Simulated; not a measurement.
## ZnS: 8 runs along one coordinate

System: ZnS (8 atoms in the cell).
Method: DFT r2SCAN, scalar-relativistic, plane waves, PAW, no spin polarisation.

The 8 runs differ only in the geometry, by a shift of atoms along one path in a fixed cell. The shift s is measured from run 5: S5 moves along the Cartesian direction (0.00, −0.68, −0.74), and Zn1, Zn2, Zn3, Zn4, S6, S7 and S8 with it in fixed proportion. The structure derives from an entry of the Crystallography Open Database.

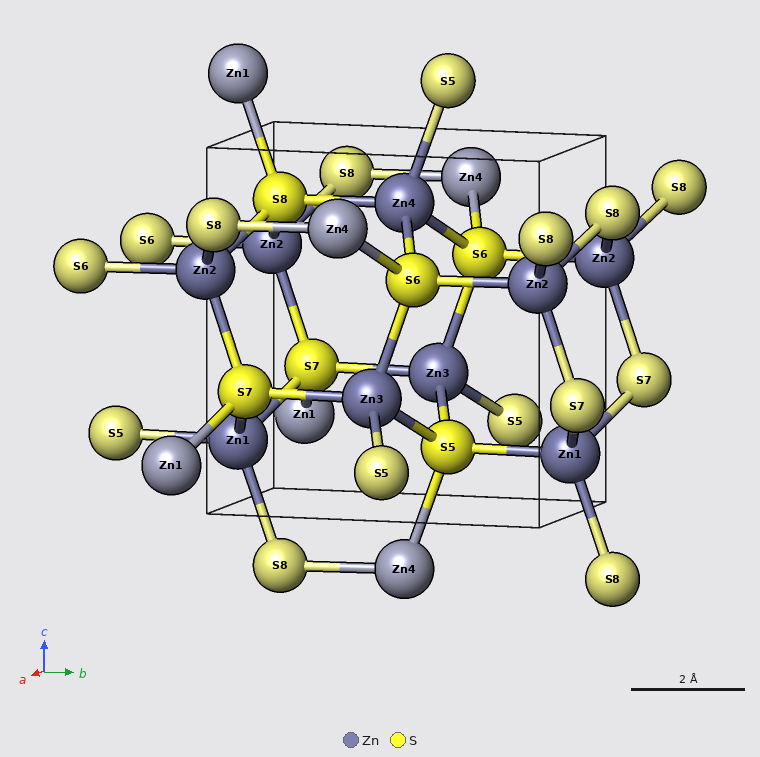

Figure 1. The structure of run 5 (ball-and-stick view of the cell of the calculation, seen slightly off an axis; neighbours outside the cell are drawn fainter; atoms are numbered from 1 in the order of the input).

### Input of run 5
```yaml
crystal:
  lattice:
    - [-3.8067217533, 0.0, 0.0]
    - [0.0, 0.0, -6.2457351331]
    - [0.0, -6.593435487, 0.0]
  atoms:
    - { symbol: Zn, position: [0.5, 0.9932007514, 0.1670949547] }
    - { symbol: Zn, position: [0.0, 0.9954014635, 0.6662389084] }
    - { symbol: Zn, position: [0.0, 0.4960231072, 0.3337616213] }
    - { symbol: Zn, position: [0.5, 0.4938223951, 0.832905575] }
    - { symbol: S, position: [0.5, 0.6256847278, 0.1712933828] }
    - { symbol: S, position: [0.0, 0.6203880707, 0.6620388703] }
    - { symbol: S, position: [0.0, 0.1150914136, 0.3379600494] }
    - { symbol: S, position: [0.5, 0.1203880707, 0.8287055369] }
basis:
  ecutwfc: 500
kpoints:
  mp_grid: { grid: [6, 4, 4] }
hamiltonian:
  xc: r2scan
scf:
  occupations: { method: gaussian, width: 0.05 }
output:
  forces: true
  stress: true
  eigenvalues: true
```

Command:
```bash
dft run input.yaml --threads 2 --pin off --max-ram 5120MiB --backend cpu --events-out ev --progress --plain --runs-dir out
```

Run 7 differs from it as follows:
```diff
-    - { symbol: Zn, position: [0.5, 0.9932007514, 0.1670949547] }
-    - { symbol: Zn, position: [0.0, 0.9954014635, 0.6662389084] }
-    - { symbol: Zn, position: [0.0, 0.4960231072, 0.3337616213] }
-    - { symbol: Zn, position: [0.5, 0.4938223951, 0.832905575] }
-    - { symbol: S, position: [0.5, 0.6256847278, 0.1712933828] }
-    - { symbol: S, position: [0.0, 0.6203880707, 0.6620388703] }
-    - { symbol: S, position: [0.0, 0.1150914136, 0.3379600494] }
-    - { symbol: S, position: [0.5, 0.1203880707, 0.8287055369] }
+    - { symbol: Zn, position: [0.5, 0.9917895735, 0.1675232428] }
+    - { symbol: Zn, position: [0.0, 0.9961909978, 0.6658111502] }
+    - { symbol: Zn, position: [0.0, 0.4974342851, 0.3341899094] }
+    - { symbol: Zn, position: [0.5, 0.4930328608, 0.8324778168] }
+    - { symbol: S, position: [0.5, 0.6309813849, 0.1759200988] }
+    - { symbol: S, position: [0.0, 0.6203880707, 0.6574110739] }
+    - { symbol: S, position: [0.0, 0.1097947565, 0.3425867654] }
+    - { symbol: S, position: [0.5, 0.1203880707, 0.8240777405] }
```

### Results, with one run withheld

```tsv
run	shift s of S5 (Å)	free energy per atom, from the lowest run given (meV)	pressure (GPa)	gap on the mesh (eV)	force along the path (eV/Å)
1	−0.1650	38.40	0.69	2.72	5.243
2	−0.1050	9.09	0.15	2.76	2.590
3	−0.0300	0.00	−0.02	2.77	−0.645
4	−0.0150	1.81	0.01	2.77	−1.291
5	0.0000	4.84	0.07	2.77	−1.939
6	0.0300	14.56	0.25	2.75	−3.245
7	0.0450	?	?	?	?
8	0.0600	29.20	0.52	2.73	−4.570
```

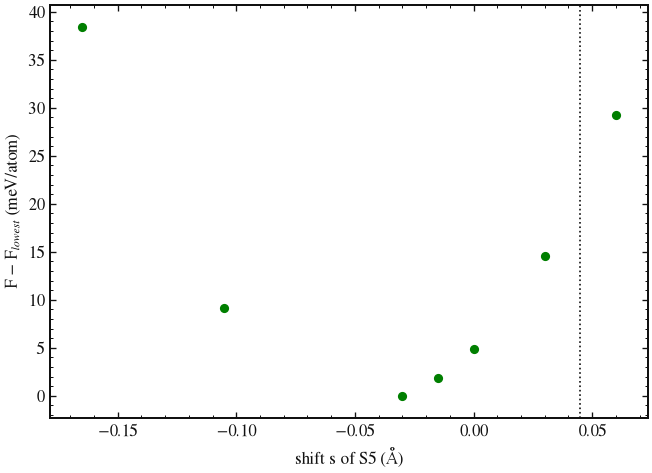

Figure 2. Free energy per atom of the runs given; the dotted line marks run 7.

What should run 7 give?

A cubic polynomial in the coordinate, fitted to the 7 runs given, misses them by at most 0.03 meV per atom. With x = s + 0.0321, it reads F = −0.18583 + 70.026 x + 2706 x² − 40.008 x³ (meV per atom). At run 7 it gives 21.28 meV per atom, and the run itself gives 21.26. The slope of the fit gives a force −dF/ds of −3.893 eV/Å along the path (summed over the atoms that move), and the printed forces give −3.904 eV/Å. The fit has its minimum at s = −0.0450 Å. The gap on the mesh lies between 2.72 eV (run 1) and 2.77 eV (run 3); run 7 has 2.74 eV. These are gaps of this functional on this mesh, which can miss the band edges; they aren't the measured gap.

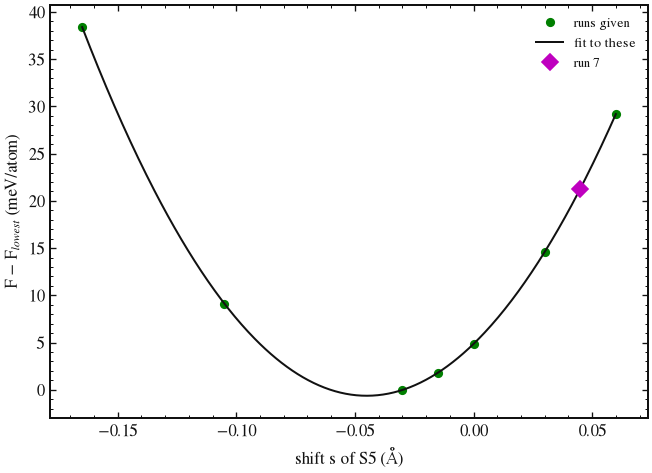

Figure 3. The fit and the withheld run.

### Output, shortened to warnings, some set-up lines, iterations and results (run 7)
```
Basis set: ecut = 500 eV, 3959 PW (Γ), exchange–correlation on 120×192×200 points (64 copies of the dense FFT grid, shifted against one another)
Symmetry: 2 space group operations
k-points: 40 of 96 (time reversal used)
Initial density: superposition of atomic densities (neutral atoms: chi_scale 0, normalization atom), corrected by the library's trained network
[...]
SCF iter   1: F=—  HF=-16933.611029 eV  |F-HF|=—  |Δ(HF+E_count)|=         —  Δρ=1.55e-2  dr2=1.86e-1  dr2_τ=2.73e-2  ethr=1.77e-3  ⟨swp⟩=9.2  Hψ=8782  notcnv=0  defer=1
SCF iter   2: F=—  HF=-16933.611738 eV  |F-HF|=—  |Δ(HF+E_count)|=   7.09e-4  Δρ=2.42e-3  dr2=5.55e-3  dr2_τ=1.06e-3  ethr=2.58e-4  ⟨swp⟩=2.9  Hψ=3652  notcnv=0  defer=136
SCF iter   3: F=—  HF=-16933.605361 eV  |F-HF|=—  |Δ(HF+E_count)|=   6.38e-3  Δρ=3.28e-3  dr2=7.90e-3  dr2_τ=5.79e-5  ethr=7.70e-6  ⟨swp⟩=2.0  Hψ=3084  notcnv=0  defer=96
SCF iter   4: F=—  HF=-16933.604727 eV  |F-HF|=—  |Δ(HF+E_count)|=   6.33e-4  Δρ=7.02e-4  dr2=4.14e-4  dr2_τ=1.53e-5  ethr=7.70e-6  ⟨swp⟩=2.0  Hψ=2875  notcnv=0  defer=96
SCF iter   5: F=—  HF=-16933.604792 eV  |F-HF|=—  |Δ(HF+E_count)|=   6.51e-5  Δρ=1.81e-4  dr2=3.84e-5  dr2_τ=9.97e-7  ethr=5.75e-7  ⟨swp⟩=3.0  Hψ=3363  notcnv=0  defer=96
SCF iter   6: F=—  HF=-16933.604812 eV  |F-HF|=—  |Δ(HF+E_count)|=   1.95e-5  Δρ=1.30e-4  dr2=1.66e-5  dr2_τ=2.63e-7  ethr=5.33e-8  ⟨swp⟩=2.0  Hψ=2904  notcnv=0  defer=96
SCF iter   7: F=—  HF=-16933.604803 eV  |F-HF|=—  |Δ(HF+E_count)|=   8.84e-6  Δρ=2.39e-5  dr2=7.33e-7  dr2_τ=5.38e-9  ethr=2.31e-8  ⟨swp⟩=2.0  Hψ=2901  notcnv=0  defer=96
SCF iter   8: F=—  HF=-16933.604804 eV  |F-HF|=—  |Δ(HF+E_count)|=   9.37e-7  Δρ=8.76e-6  dr2=1.02e-7  dr2_τ=2.20e-9  ethr=1.39e-10  ⟨swp⟩=10.0  Hψ=8819  notcnv=0
SCF iter   9: F=-16933.604804 eV  HF=-16933.604804 eV  |F-HF|=3.85e-8  |Δ(HF+E_count)|=   3.18e-8  Δρ=5.16e-6  dr2=2.70e-8  dr2_τ=3.32e-10  ethr=1.39e-10  ⟨swp⟩=5.0  Hψ=6795  …
SCF 1 converged in 9 iterations: F = -16933.604804 eV  dr2 = 2.70e-8
SCF converged after 9 iterations
Free energy (F): -16933.604804 eV
Harris-Foulkes:  -16933.604804 eV  (|F-HF|=3.85e-8)
Internal energy: -16933.604804 eV  (E = F + TS)
E sigma→0 (E₀):  -16933.604804 eV
Fermi energy:    7.001135 eV
--- Per-component energies (eV) ---
  E_band       = -5.955553
  E_kinetic    = 950.645659
  E_local      = -8189.659771  (includes V_loc(G=0)·N_el)
  E_nonlocal   = 2586.601682
  E_hartree    = 3437.184296
  E_xc         = -863.282578
  E_vxc        = -593.070378  (∫ρ·V_xc dr)
  E_paw        = -9839.743745  (= ΣΔE_a)
  E_vpaw       = -1664.175060  (= ΣTr[D̂ρ^β])
  E_aug_tail   = -0.000242  (compensation charges beyond the density's cutoff)
  E_vtau       = 29.330036  (kinetic-family band-sum trace: ∫τ·v_τ [+ j·A + Jᵃ·Aᵃ] dr)
  E_ewald      = -5014.180564
  E_core_change = -1.169542  (= ΣΔE_core)
  E_smearing   = -0.000000  (= −TS)
  E_closure    = -0.000000  (closes the sum)
  Σ components = -16933.604804   (vs F -16933.604804, Δ=0.00e0)
--- Forces (eV/Å), atoms counted from 1 ---
  atom   1  Zn     0.00000000     0.11079503    -0.56442243
  atom   2  Zn     0.00000000    -0.25862986     0.30298634
  atom   3  Zn     0.00000000     0.21950909     0.43407082
  atom   4  Zn     0.00000000    -0.07633467    -0.24666818
  atom   5  S      0.00000000     0.73026774     0.96266231
  atom   6  S      0.00000000    -0.89588779    -0.01976921
  atom   7  S      0.00000000     0.94730823    -0.85375287
  atom   8  S      0.00000000    -0.77702900    -0.01515604
  max |Σ_I F_I| component: 4.93e-5 eV/Å
--- Stress (GPa, compression-positive) ---
        0.112467       0.000000       0.000000
        0.000000       0.572613      -0.007048
        0.000000      -0.007048       0.432224
  P = ⅓ Tr σ = 0.3724 GPa (3.724 kbar)
```

Timing: 8 timed runs behind this (r2SCAN single point; inputs of 8 atoms) took 19 to 37 s of wall time each (median 23 s), on 2 threads of virtual AMD Turin (Zen 5). The hosts were shared, so the times are rough. The program was a development build.
